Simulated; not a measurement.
# Energy of Sn2Ir along an even scaling of the cell

System: Sn2Ir (Fm-3m, 3 atoms in the cell).
Method: DFT PBE, scalar-relativistic, plane waves, PAW, no spin polarisation.

The 5 runs differ only in the geometry, by an even scaling of the cell at fixed fractional positions. The structure comes from a database or a generator, so it may or may not be a known phase.

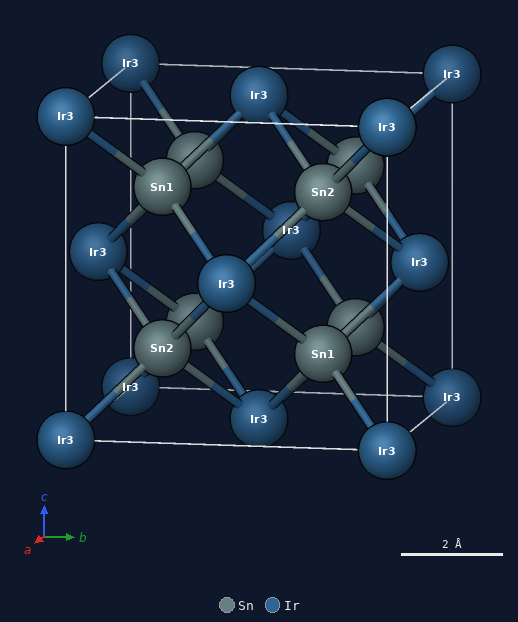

Figure 1. The structure of run 3 (ball-and-stick view of the cell 4 times as large as that of the calculation, set on its symmetry axes, seen slightly off an axis; atoms are numbered from 1 in the order of the input).

### Input of run 3
```yaml
crystal:
  lattice:
    - [0.0, 3.2498251636, 3.2498251636]
    - [3.2498251636, 0.0, 3.2498251636]
    - [3.2498251636, 3.2498251636, 0.0]
  atoms:
    - { symbol: Sn, position: [0.25, 0.25, 0.25] }
    - { symbol: Sn, position: [0.75, 0.75, 0.75] }
    - { symbol: Ir, position: [0.0, 0.0, 0.0] }
basis:
  ecutwfc: 420
kpoints:
  mp_grid: { grid: [12, 12, 12] }
hamiltonian:
  xc: pbe
scf:
  occupations: { method: gaussian, width: 0.1 }
output:
  forces: true
  stress: true
  eigenvalues: true
```

Command:
```bash
dft run input.yaml --threads 1 --pin off --max-ram 2560MiB --backend cpu --events-out ev --progress --plain --runs-dir out
```

Lattice vectors (Å) and fractional positions of run 3:
```
   0.000000    3.249825    3.249825
   3.249825    0.000000    3.249825
   3.249825    3.249825    0.000000
Sn  0.250000  0.250000  0.250000
Sn  0.750000  0.750000  0.750000
Ir  0.000000  0.000000  0.000000
```

Run 4 differs from it as follows:
```diff
-    - [0.0, 3.2498251636, 3.2498251636]
-    - [3.2498251636, 0.0, 3.2498251636]
-    - [3.2498251636, 3.2498251636, 0.0]
+    - [0.0, 3.2810753996, 3.2810753996]
+    - [3.2810753996, 0.0, 3.2810753996]
+    - [3.2810753996, 3.2810753996, 0.0]
```

### Results, with one run withheld

```tsv
run	volume per atom (Å³)	free energy per atom, from the lowest run given (meV)	pressure (GPa)
1	19.549	135.49	19.65
2	21.549	0.61	3.58
3	22.882	0.00	−3.03
4	23.548	?	?
5	24.437	56.61	−8.27
```

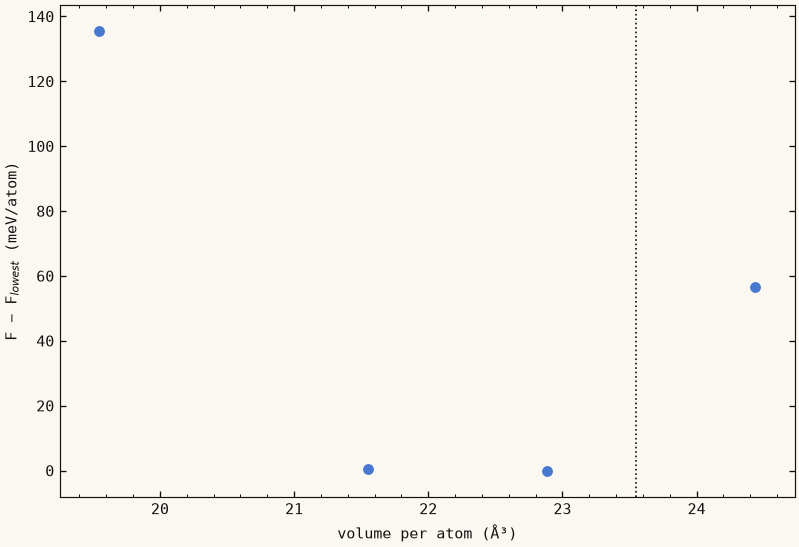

Figure 2. Free energy per atom of the runs given; the dotted line marks run 4.

What should run 4 give?

A quadratic polynomial in V^(−2/3) (the Birch–Murnaghan form), fitted to the 4 runs given, misses them by at most 0.96 meV per atom. With x = V^(−2/3) − 0.12744 Å⁻², it reads F = −5.6408 + 2289.8 x + 1.0924e+06 x² (meV per atom). At run 4 it gives 17.00 meV per atom, and the run itself gives 17.99. The slope of the fit gives a pressure −dF/dV of −5.63 GPa there, and the run prints −5.54 GPa. The two needn't agree exactly: the fit is approximate, and the printed stress carries an error of its own. The fit has its minimum at 22.255 Å³ per atom, where V d²F/dV² gives 112 GPa: the bulk modulus at this level, since symmetry fixes the shape and the positions.

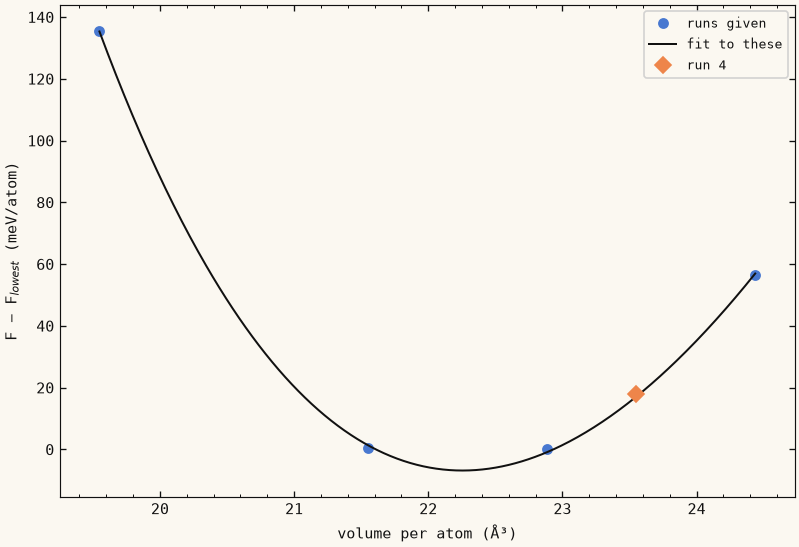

Figure 3. The fit and the withheld run.

### Output, shortened to warnings, some set-up lines, iterations and results (run 4)
```
Basis set: ecut = 420 eV, 1411 PW (Γ), exchange–correlation on 64×64×64 points (8 copies of the dense FFT grid, shifted against one another)
Symmetry: 48 space group operations
k-points: 72 of 1728
Initial density: superposition of atomic densities (neutral atoms: chi_scale 0, normalization atom), corrected by the library's trained network
[...]
SCF iter   1: F=—  HF=-23984.468420 eV  |F-HF|=—  |Δ(HF+E_count)|=         —  Δρ=4.97e-3  dr2=3.03e-2  ethr=1.77e-3  ⟨swp⟩=6.0  Hψ=8191  notcnv=0
SCF iter   2: F=—  HF=-23984.469253 eV  |F-HF|=—  |Δ(HF+E_count)|=   8.33e-4  Δρ=4.78e-3  dr2=2.39e-2  ethr=6.73e-5  ⟨swp⟩=2.0  Hψ=3334  notcnv=0  defer=13
SCF iter   3: F=—  HF=-23984.465270 eV  |F-HF|=—  |Δ(HF+E_count)|=   3.98e-3  Δρ=4.43e-4  dr2=2.11e-4  ethr=5.30e-5  ⟨swp⟩=2.0  Hψ=2302  notcnv=0  defer=13
SCF iter   4: F=—  HF=-23984.465336 eV  |F-HF|=—  |Δ(HF+E_count)|=   6.62e-5  Δρ=5.16e-5  dr2=2.34e-6  ethr=4.69e-7  ⟨swp⟩=2.0  Hψ=2509  notcnv=0  defer=13
SCF iter   5: F=—  HF=-23984.465336 eV  |F-HF|=—  |Δ(HF+E_count)|=   5.76e-7  Δρ=1.96e-5  dr2=2.80e-7  ethr=5.19e-9  ⟨swp⟩=2.1  Hψ=3246  notcnv=0  defer=11
SCF iter   6: F=-23984.465335 eV  HF=-23984.465335 eV  |F-HF|=1.83e-9  |Δ(HF+E_count)|=   8.56e-8  Δρ=3.35e-6  dr2=8.54e-9  ethr=2.22e-10  ⟨swp⟩=7.0  Hψ=8826  notcnv=0
SCF 1 converged in 6 iterations: F = -23984.465335 eV  dr2 = 8.54e-9
SCF converged after 6 iterations
Free energy (F): -23984.465335 eV
Harris-Foulkes:  -23984.465335 eV  (|F-HF|=1.83e-9)
Internal energy: -23984.457988 eV  (E = F + TS)
E sigma→0 (E₀):  -23984.461662 eV
Entropy (-TS):   -0.007348 eV (-2.449 meV/atom)
Fermi energy:    12.855163 eV
--- Per-component energies (eV) ---
  E_band       = -378.623088
  E_kinetic    = 996.116349
  E_local      = -3508.367962  (includes V_loc(G=0)·N_el)
  E_nonlocal   = 9.977177
  E_hartree    = 1781.939003
  E_xc         = -1031.031887
  E_vxc        = -489.863786  (∫ρ·V_xc dr)
  E_paw        = -17501.077679  (= ΣΔE_a)
  E_vpaw       = -950.364367  (= ΣTr[D̂ρ^β])
  E_aug_tail   = 0.000062  (compensation charges beyond the density's cutoff)
  E_ewald      = -4732.013050
  E_smearing   = -0.007348  (= −TS)
  E_closure    = 0.000000  (closes the sum)
  Σ components = -23984.465335   (vs F -23984.465335, Δ=0.00e0)
--- Forces (eV/Å), atoms counted from 1 ---
  atom   1  Sn    -0.00000000    -0.00000000     0.00000000
  atom   2  Sn    -0.00000000     0.00000000    -0.00000000
  atom   3  Ir    -0.00000000    -0.00000000    -0.00000000
  max |Σ_I F_I| component: 2.78e-17 eV/Å
--- Stress (GPa, compression-positive) ---
       -5.543064      -0.000000      -0.000000
       -0.000000      -5.543064       0.000000
       -0.000000       0.000000      -5.543064
  P = ⅓ Tr σ = -5.5431 GPa (-55.431 kbar)
```

Notes: Spin–orbit coupling is left out, which matters for Ir.

Timing: 5 timed runs behind this (PBE single point; inputs of 3 atoms) needed 2.7 to 3.8 s of wall time each (median 3.3 s), on one thread of Intel Xeon 6975P-C (Granite Rapids). The hosts were shared with other jobs. The program was a development build.
